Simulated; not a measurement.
**Geometry relaxation, with input and output: ZrN**

- system: ZrN (Fm-3m, 8 atoms in the cell)
- method: DFT, PBE, plane waves, PAW, no spin polarisation

The structure derives from a Materials Project entry. Figures and captions count atoms from 1; the log counts them from 0 in places.

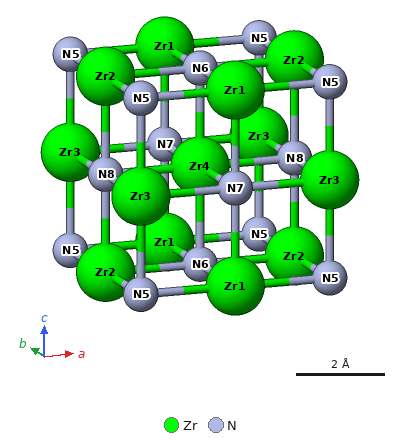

Figure 1. The starting structure (ball-and-stick view of the cell of the calculation, seen slightly off an axis; atoms are numbered from 1 in the order of the input). Near neighbours in the crystal (not all of them lie inside the picture): Zr has 6 N at 2.30 Å; N has 6 Zr at 2.30 Å.

Results in brief:

```tsv
quantity	value
outcome	converged
space group (tolerance 0.01 Å)	Fm-3m (225)
electrons treated	68
free energy	−18285.2270 eV
Fermi energy	17.545 eV
gap on the k-point mesh	none (metallic)
pressure	0.06 GPa
final volume	96.99 Å³
largest force (length of the vector) at the end	under 0.001 eV/Å
final cell	a = 4.595 Å, b = 4.595 Å, c = 4.595 Å, α = 90.00°, β = 90.00°, γ = 90.00°
hardware	1 thread of Arm Neoverse V1, 24 GiB of memory available, shared host
wall time	18 s
peak memory	0.41 GiB
```

Settings chosen away from the usual ones: scf.mixing.algorithm set to msr1; scf.mixing.beta set to 0.7; scf.algorithm set to density_mixing; scf.convergence.dr2_threshold set to 1e-06. Warnings of the run: the SCF threshold is loose for the printed forces; the SCF threshold is looser than advised for the printed stress.

Input file:
```yaml
crystal:
  lattice:
    - [4.5945978681, 0.0, 0.0]
    - [0.0, -4.5945978681, 0.0]
    - [0.0, 0.0, -4.5945978681]
  atoms:
    - { symbol: Zr, position: [0.5, 0.0, 0.0] }
    - { symbol: Zr, position: [0.0, 0.5, 0.0] }
    - { symbol: Zr, position: [0.0, 0.0, 0.5] }
    - { symbol: Zr, position: [0.5, 0.5, 0.5] }
    - { symbol: "N", position: [0.0, 1.0, 1.0] }
    - { symbol: "N", position: [0.5, 0.5, 1.0] }
    - { symbol: "N", position: [0.5, 1.0, 0.5] }
    - { symbol: "N", position: [0.0, 0.5, 0.5] }
basis:
  ecutwfc: 420
kpoints:
  mp_grid: { grid: [8, 8, 8] }
hamiltonian:
  xc: pbe
scf:
  occupations: { method: gaussian, width: 0.1 }
  mixing: { algorithm: msr1, beta: 0.7 }
  algorithm: density_mixing
  convergence: { dr2_threshold: 1.0e-06 }
output:
  forces: true
  eigenvalues: true
  stress: true
relax:
  adjacent_minimum: "off"
  f_tol: 0.015
  max_steps: 60
  cell: { stress_tol: 0.15 }
```

Launched with:
```bash
dft run input.yaml --threads 1 --pin off --max-ram 2560MiB --backend cpu --events-out ev --progress --plain --runs-dir out
```

Log:
```
Warning: scf.convergence.dr2_threshold = 1e-6 eV is looser than this run's default, which is 1e-7 eV or tighter. The error in the forces grows as the threshold's square root, so leave the key out unless less accurate forces are enough
Warning: relax.cell: scf.convergence.dr2_threshold = 1e-6 eV is looser than the 7.2e-9 eV advised for a relaxation that steers and ends on the stress (1e-10 eV for each atom of the cell: 8, times the square of relax.cell.stress_tol = 0.15 GPa over its default 0.05). What an SCF threshold leaves in a stress goes as its square root, and in the free energy as the threshold itself, and one threshold admits the most on a small cell: of the crystals measured, under no hybrid functional and no lock of the moments, on runs that ended without the residual-converged pass, on stresses that held no estimate of that error, the worst erred by over 100 MPa in a component at 1e-7 eV an atom and by under 5 at 1e-10. Set scf.convergence.dr2_threshold to 7.2e-9 eV or tighter. The threshold is an SCF's pass mark: one that does not reach it within its budget of iterations ends unconverged, or closes short of it on a stop that the run arms, and scf.convergence.dr2_threshold's page says what that costs each kind of run
Engine: dft, aarch64-unknown-linux-gnu
Pseudopotentials: kind: paw
Pseudopotential: Zr, paw, valence charge 12, recommended cutoff 420 eV (normal), Zr.paw
Pseudopotential: N, paw, valence charge 5, recommended cutoff 420 eV (normal), N.paw
Functional definition: PBE
  parameter kappa = 0.804
  parameter beta = 0.06672455060314922
  exchange = pbe_x(kappa = kappa, mu = beta*pi^2/3)
  correlation = pbe_c(beta = beta)
Crystal: 8 atoms, lattice volume = 96.993 Å³
Basis set: ecut = 420 eV, 1863 PW (Γ), exchange–correlation on 64×64×64 points (8 copies of the dense FFT grid, shifted against one another)
Bands: 42, of which v1, the nominal top of the filled ones, is band 34 counted from 1 (33 counted from 0)
Symmetry: 192 space group operations
Space group: Fm-3m (ITA 225), of the structure as read, at distance tolerance 4.6e-5 Å
k-points: 35 of 512
Non-local potential: Zr, projectors of the file, l = 0: 3, l = 1: 2, l = 2: 2, l = 3: 2
Non-local potential: N, projectors of the file, l = 0: 2, l = 1: 2, l = 2: 1
PAW form: soft (Blöchl's): semilocal exchange-correlation on the pseudo side does not see the compensation charge
PAW one-centre angular grid: Zr, 590 points (default); XC on 64 Gauss nodes
PAW one-centre angular grid: N, 110 points (default); XC on 64 Gauss nodes
Initial density: superposition of atomic densities (neutral atoms: chi_scale 0, normalization atom), corrected by the library's trained network
Initial wavefunctions: pseudopotential atomic-orbital guess
Functional: x = pbe(κ = 0.804, μ = 0.2195149727645171), c = pbe(β = 0.06672455060314922)
SCF iter   1: F=—  HF=-18285.230462 eV  |F-HF|=—  |Δ(HF+E_count)|=         —  Δρ=1.46e-3  dr2=2.43e-3  ethr=1.77e-3  ⟨swp⟩=4.7  Hψ=5485  notcnv=0
preconditioner: auto → Kerker (q_TF=auto, 2.571 Å⁻¹)  [metal: Δε(μ)=0.045 eV  Ē_g=17.253 eV  σ=0.100 eV  W_gap=0.25  n_scr=26 (ndim 8)  ℏωp=29.2 eV  f_vac=0.000  D(μ)=3.33/eV (n_scr^D=26)]
SCF iter   2: F=—  HF=-18285.227814 eV  |F-HF|=—  |Δ(HF+E_count)|=   2.65e-3  Δρ=7.17e-4  dr2=3.32e-4  ethr=3.57e-6  ⟨swp⟩=2.0  Hψ=2906  notcnv=0
SCF iter   3: F=—  HF=-18285.226962 eV  |F-HF|=—  |Δ(HF+E_count)|=   8.52e-4  Δρ=2.18e-4  dr2=2.95e-5  ethr=4.88e-7  ⟨swp⟩=2.0  Hψ=1991  notcnv=0
SCF iter   4: F=—  HF=-18285.226978 eV  |F-HF|=—  |Δ(HF+E_count)|=   1.61e-5  Δρ=3.93e-5  dr2=1.26e-6  ethr=4.34e-8  ⟨swp⟩=2.7  Hψ=2428  notcnv=0
iter 5 did not close the SCF: its close was put off for the readings that it lacked (scf_convergence_deferred on its scf_iter line)
SCF iter   5: F=-18285.226978 eV  HF=-18285.226978 eV  |F-HF|=1.28e-8  |Δ(HF+E_count)|=   5.50e-8  Δρ=1.03e-5  dr2=7.14e-8  ethr=1.86e-9  ⟨swp⟩=2.6  Hψ=2522  notcnv=0
SCF iter   6: F=-18285.226978 eV  HF=-18285.226978 eV  |F-HF|=2.04e-10  |Δ(HF+E_count)|=   1.71e-8  Δρ=1.35e-6  dr2=1.47e-9  ethr=1.05e-10  ⟨swp⟩=5.3  Hψ=5022  notcnv=0
SCF 1 converged in 6 iterations: F = -18285.226978 eV  dr2 = 1.47e-9
  greatest PAW one-centre occupation: 0.995 electrons in one spin orbital (limit 2), on the Zr atom at site 3 (counted from 0), in its partial waves of l = 0
relax step   1: F+E_penalty+E_count = -18285.22697812 eV  Δ(F+E_penalty+E_count) = +0.000e0 eV  max|allowed force component| = 2.467e-29 eV/Å  Δτ_max = 0.0000 Å  P = +0.063 GPa  Ω = 96.993 Å³  (6 SCF iters, accepted)
Initial density: handed on by an earlier stage of this run
Initial wavefunctions: pseudopotential atomic-orbital guess (no wavefunctions were taken with the density)
iter 1 solved again at ethr=1.83e-8 eV; its pass at ethr=3.10e-3 eV (dr2=1.25e-5 eV) is discarded
SCF iter   1: F=—  HF=-18285.227799 eV  |F-HF|=—  |Δ(HF+E_count)|=         —  Δρ=1.40e-5  dr2=9.52e-8  ethr=1.83e-8  ⟨swp⟩=3.2  Hψ=9814  notcnv=0
preconditioner: auto → Kerker (q_TF=auto, 2.571 Å⁻¹)  [metal: Δε(μ)=0.048 eV  Ē_g=17.249 eV  σ=0.100 eV  W_gap=0.26  n_scr=26 (ndim 8)  ℏωp=29.2 eV  f_vac=0.000  D(μ)=3.36/eV (n_scr^D=26)]
SCF iter   2: F=—  HF=-18285.226978 eV  |F-HF|=—  |Δ(HF+E_count)|=   8.20e-4  Δρ=1.40e-5  dr2=1.64e-7  ethr=1.40e-10  ⟨swp⟩=7.1  Hψ=6391  notcnv=0
SCF iter   3: F=-18285.226978 eV  HF=-18285.226978 eV  |F-HF|=7.44e-9  |Δ(HF+E_count)|=   1.97e-8  Δρ=6.64e-6  dr2=2.66e-8  ethr=1.40e-10  ⟨swp⟩=1.5  Hψ=3726  notcnv=0
SCF 2 converged in 3 iterations: F = -18285.226978 eV  dr2 = 2.66e-8
relax step   2: F+E_penalty+E_count = -18285.22697810 eV  Δ(F+E_penalty+E_count) = +1.502e-8 eV  max|allowed force component| = 3.618e-29 eV/Å  Δτ_max = 0.0000 Å  P = +0.063 GPa  Ω = 96.993 Å³  stress off target by 6.29e-2 GPa  SCF on the basis re-selected at this cell (its energy is not comparable with the rows above)  (3 SCF iters)
basis re-selected at this cell: Δ(F+E_penalty+E_count) = +1.502e-8 eV, ΔP = +0.000 GPa vs the last step (what re-selecting the basis moved, of the pressure what is left beyond the Pulay correction that the steps carried, after the strain that the cell walked since its last selection, with what the two solves' SCF thresholds leave and, on support functions, any second-order correction that the steps lacked; it is no measure of the basis error at this ecutwfc). This SCF's stress stands 6.29e-2 GPa from its target on what of the cell is left free (relax.cell.stress_tol is 1.50e-1 GPa) and its largest allowed force component is 3.62e-29 eV/Å (relax.f_tol is 1.50e-2 eV/Å): within both
SCF converged after 3 iterations
Free energy (F): -18285.226978 eV
Harris-Foulkes:  -18285.226978 eV  (|F-HF|=7.44e-9)
Internal energy: -18285.210201 eV  (E = F + TS)
E sigma→0 (E₀):  -18285.218590 eV
Entropy (-TS):   -0.016777 eV (-2.097 meV/atom)
Fermi energy:    17.544728 eV
--- Per-component energies (eV) ---
  E_band       = -111.732691
  E_kinetic    = 1868.693093
  E_local      = -2506.006276  (includes V_loc(G=0)·N_el)
  E_nonlocal   = 492.556308
  E_hartree    = 754.273158
  E_xc         = -896.681661
  E_vxc        = -1082.461658  (∫ρ·V_xc dr)
  E_paw        = -12321.614807  (= ΣΔE_a)
  E_vpaw       = -393.062591  (= ΣTr[D̂ρ^β])
  E_aug_tail   = 0.000472  (compensation charges beyond the density's cutoff)
  E_ewald      = -5676.430489
  E_smearing   = -0.016777  (= −TS)
  E_closure    = -0.000000  (closes the sum)
  Σ components = -18285.226978   (vs F -18285.226978, Δ=0.00e0)
--- Forces (eV/Å), atoms counted from 1 ---
  atom   1  Zr     0.00000000     0.00000000    -0.00000000
  atom   2  Zr     0.00000000     0.00000000     0.00000000
  atom   3  Zr     0.00000000     0.00000000     0.00000000
  atom   4  Zr     0.00000000     0.00000000     0.00000000
  atom   5  N      0.00000000     0.00000000     0.00000000
  atom   6  N      0.00000000     0.00000000    -0.00000000
  atom   7  N      0.00000000     0.00000000     0.00000000
  atom   8  N      0.00000000     0.00000000     0.00000000
  max |Σ_I F_I| component: 2.05e-28 eV/Å
--- Stress (GPa, compression-positive) ---
        0.062872       0.000000      -0.000000
        0.000000       0.062872       0.000000
       -0.000000      -0.000000       0.062872
  P = ⅓ Tr σ = 0.0629 GPa (0.629 kbar)
--- Band table (eV; the first three rows and the last of 35) ---
  k-point 0: bands = ["-32.0419", "-31.8602", "-31.8602", "-31.8602", "-10.5735", "-10.5735", "-10.5735", "-10.0191", "-10.0191", "-10.0191", "-10.0191", "-10.0191", "-10.0191", "-9.6703", "-9.6703", "-9.6703", "1.3121", "1.8514", "1.8514", "1.8514", "12.9967", "12.9967", "12.9967", "14.1103", "14.1103", "14.1103", "14.4077", "14.4077", "14.4077", "14.4077", "14.4077", "14.4077", "14.9192", "14.9192", "14.9192", "17.1661", "17.1661", "17.1661", "19.1320", "19.1320", "20.3783", "20.9022"]
  k-point 1: bands = ["-32.0350", "-31.8671", "-31.8601", "-31.8601", "-10.5533", "-10.5533", "-10.5489", "-10.0411", "-10.0411", "-10.0282", "-10.0282", "-10.0061", "-10.0061", "-9.7169", "-9.6838", "-9.6838", "1.4150", "1.9137", "1.9309", "1.9309", "12.7487", "12.9687", "12.9687", "13.6077", "13.6077", "14.0053", "14.0053", "14.1921", "14.2460", "14.3712", "14.3712", "14.7616", "14.7616", "15.1133", "15.1133", "16.9849", "17.5007", "17.5007", "19.1878", "19.6560", "20.7942", "20.8190"]
  k-point 2: bands = ["-32.0154", "-31.8869", "-31.8599", "-31.8599", "-10.4953", "-10.4953", "-10.4753", "-10.1034", "-10.1034", "-10.0500", "-10.0500", "-9.9688", "-9.9688", "-9.8428", "-9.7222", "-9.7222", "1.6805", "2.0640", "2.1309", "2.1309", "12.1907", "12.9011", "12.9011", "13.0577", "13.1664", "13.1664", "13.1790", "13.1790", "14.2844", "14.2844", "14.4337", "14.4820", "14.4820", "16.1332", "16.1332", "16.5206", "18.2932", "18.2932", "19.3505", "20.1595", "20.5914", "20.9517"]
  k-point 34: bands = ["-31.9042", "-31.9042", "-31.9042", "-31.9042", "-10.8038", "-10.8038", "-10.8038", "-10.8038", "-9.7619", "-9.7619", "-9.7619", "-9.7619", "-9.7619", "-9.7619", "-9.7619", "-9.7619", "3.4884", "3.4884", "3.4884", "3.4884", "9.9350", "9.9350", "9.9350", "9.9350", "11.9040", "11.9040", "11.9040", "11.9040", "11.9040", "11.9040", "11.9040", "11.9040", "20.5524", "20.5524", "20.5524", "20.5524", "20.6136", "20.6136", "20.6136", "20.6136", "20.6136", "20.6136"]
--- Relaxed structure (1 steps of the walk, 1 accepted, 1 SCFs on fresh bases) ---
  F+E_penalty+E_count = -18285.22697810 eV   max|allowed force component| = 3.618e-29 eV/Å   (the final SCF, on the basis selected at the relaxed cell)
  cell:  # Å, volume = 96.9935 Å³
    - [4.5945978681, 0.0, 0.0]
    - [0.0, -4.5945978681, 0.0]
    - [0.0, 0.0, -4.5945978681]
  atoms:
    - { symbol: Zr, position: [0.5, 0.0, 0.0] }
    - { symbol: Zr, position: [0.0, 0.5, 0.0] }
    - { symbol: Zr, position: [0.0, 0.0, 0.5] }
    - { symbol: Zr, position: [0.5, 0.5, 0.5] }
    - { symbol: N, position: [0.0, 1.0, 1.0] }
    - { symbol: N, position: [0.5, 0.5, 1.0] }
    - { symbol: N, position: [0.5, 1.0, 0.5] }
    - { symbol: N, position: [0.0, 0.5, 0.5] }
```

Trajectory as extended XYZ (Å, eV, eV/Å), 2 frames, from step=1 to step=2:
```
8
Lattice="4.5946 0.0000 0.0000 0.0000 -4.5946 0.0000 0.0000 0.0000 -4.5946" Properties=species:S:1:pos:R:3:forces:R:3 step=1 energy=-18285.22698 pressure_GPa=0.06
Zr    2.2973    0.0000    0.0000    0.0000   0.0000   0.0000
Zr    0.0000   -2.2973    0.0000    0.0000   0.0000   0.0000
Zr    0.0000    0.0000   -2.2973    0.0000   0.0000   0.0000
Zr    2.2973   -2.2973   -2.2973    0.0000   0.0000   0.0000
N     0.0000   -4.5946   -4.5946    0.0000   0.0000   0.0000
N     2.2973   -2.2973   -4.5946    0.0000   0.0000   0.0000
N     2.2973   -4.5946   -2.2973    0.0000   0.0000   0.0000
N     0.0000   -2.2973   -2.2973    0.0000   0.0000   0.0000
8
Lattice="4.5946 0.0000 0.0000 0.0000 -4.5946 0.0000 0.0000 0.0000 -4.5946" Properties=species:S:1:pos:R:3:forces:R:3 step=2 energy=-18285.22698 pressure_GPa=0.06
Zr    2.2973    0.0000    0.0000    0.0000   0.0000   0.0000
Zr    0.0000   -2.2973    0.0000    0.0000   0.0000   0.0000
Zr    0.0000    0.0000   -2.2973    0.0000   0.0000   0.0000
Zr    2.2973   -2.2973   -2.2973    0.0000   0.0000   0.0000
N     0.0000   -4.5946   -4.5946    0.0000   0.0000   0.0000
N     2.2973   -2.2973   -4.5946    0.0000   0.0000   0.0000
N     2.2973   -4.5946   -2.2973    0.0000   0.0000   0.0000
N     0.0000   -2.2973   -2.2973    0.0000   0.0000   0.0000
```
